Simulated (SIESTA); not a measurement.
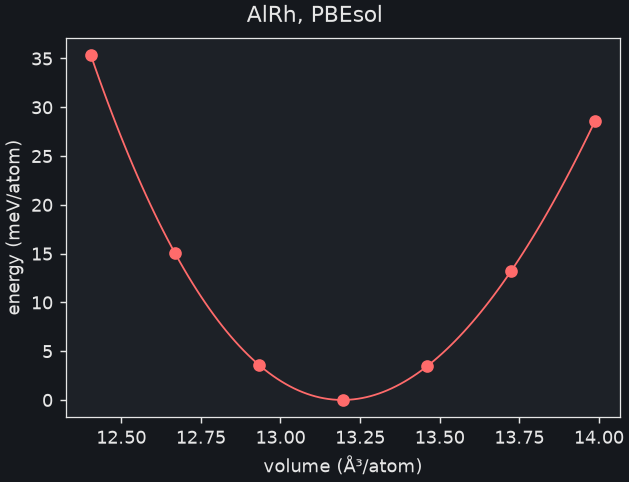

The figure shows the energy against volume for AlRh, space group Pm-3m (No. 221).

Starting cell:
```cif
data_structure
_symmetry_space_group_name_H-M 'P 1'
_symmetry_Int_Tables_number 1
_cell_length_a 2.9773
_cell_length_b 2.9773
_cell_length_c 2.9773
_cell_angle_alpha 90.000
_cell_angle_beta 90.000
_cell_angle_gamma 90.000
_cell_volume 26.39
loop_
_atom_site_label
_atom_site_type_symbol
_atom_site_fract_x
_atom_site_fract_y
_atom_site_fract_z
_atom_site_occupancy
Rh1 Rh 0.50000 0.50000 0.50000 1
Al1 Al 0.00000 0.00000 0.00000 1
```

Calculation (SIESTA 5.4.2): DFT in numerical atomic orbitals with pseudopotentials, no spin polarisation; energies at scaled volumes of the given cell, shape and fractions fixed, counted from the fit's minimum, third-order Birch-Murnaghan fit. Level: PBEsol.

k mesh 9×9×9; occupations Fermi–Dirac; smearing width 0.05 eV; potentials PseudoDojo 0.4 standard, converted to PSML, two zetas on semicore shells; program settings basis DZP, mesh cutoff 800 Ry.

From this curve and the settings, what does the calculation give for the pressure at the same points?

The pressure falls from 15.22 GPa at volume 12.40 Å³/atom to −10.91 GPa at 13.99 Å³/atom, and changes sign near 13.19 Å³/atom.

| volume (Å³/atom) | pressure (GPa) |
| --- | --- |
| 12.40 | 15.22 |
| 12.67 | 9.56 |
| 12.93 | 4.52 |
| 13.20 | −0.03 |
| 13.46 | −4.07 |
| 13.72 | −7.70 |
| 13.99 | −10.91 |

Limits of the calculation: mulliken charges of long orbitals.

The PBEsol equation of state behind this (2 atoms in its input) needed 15 min on one thread of Arm Neoverse V1. The host was shared, so the time is rough.
